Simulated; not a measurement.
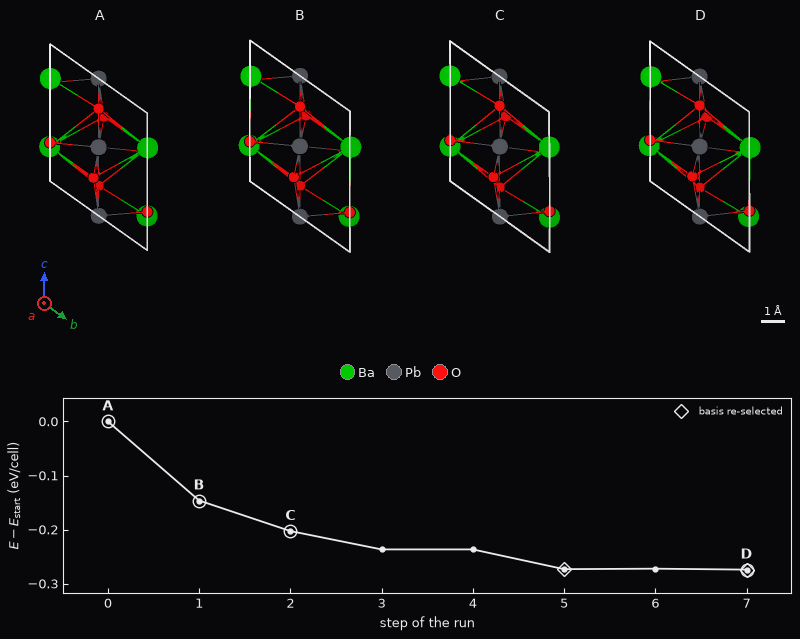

Frames of a relaxation of solid BaPbO$_{3}$ (built on the measured structure type), marked on the history of the run. Style: ball-and-stick. Shown: the cell of the calculation, along the a axis.

Theory: DFT, PBE, plane waves, PAW. Settings: plane-wave cutoff 420 eV; k-point mesh 6 × 6 × 6; occupations fermi dirac; smearing width 0.02 eV; no spin polarisation; cell and atoms relaxed; force threshold 0.005 eV/Å.

Question: What happens along the run?

Answer: The largest moves relative to the cell, 0.13 Å, are those of O atoms. By element the largest moves are O 0.13 Å, Ba 0.03 Å. Pb stays in place. The drawn cell changes as follows: a = b = c 6.014 → 6.138 Å (+2.1 %), α 120.1° → 120.2°, γ 119.5° → 119.3°; the volume changes by +6.3 %. Some distances before and after: Ba–O 3.343 → 3.518 Å, Ba–O 3.209 → 3.370 Å, Ba–O 3.024 → 3.102 Å, O–Pb 2.145 → 2.213 Å. Among the angles between lasting bonds that change: Pb–O–Pb 162.2° → 155.6°, Ba–O–Ba 166.6° → 160.8°, Pb–O–Pb 165.8° → 160.2°. The space group stays Imma (No. 74). The energy falls by 0.274 eV per cell of the calculation in 5 accepted moves (7 points after the start). The largest force component goes from 0.27 to 0.00068 eV/Å. Pressure: 7.09 GPa at the start and 0.04 GPa at the end. At 2 points the geometry stayed and the basis and grid were re-selected for the new cell (energy shift of 36.5 meV per cell of the calculation at most each time). The run took 44 s on 4 threads of Arm Neoverse V2 (shared host), peak memory 0.77 GiB. Energy changes below include the shifts from bases selected anew. From step 0 to 1: O atoms move most (0.04 Å), volume +8.2 %, energy −0.146 eV per cell of the calculation. From step 1 to 2: O atoms move most (0.08 Å), volume −1.6 %, energy −56.5 meV per cell of the calculation. From step 2 to 7: O atoms move most (0.06 Å), volume −0.2 %, energy −71.3 meV per cell of the calculation.
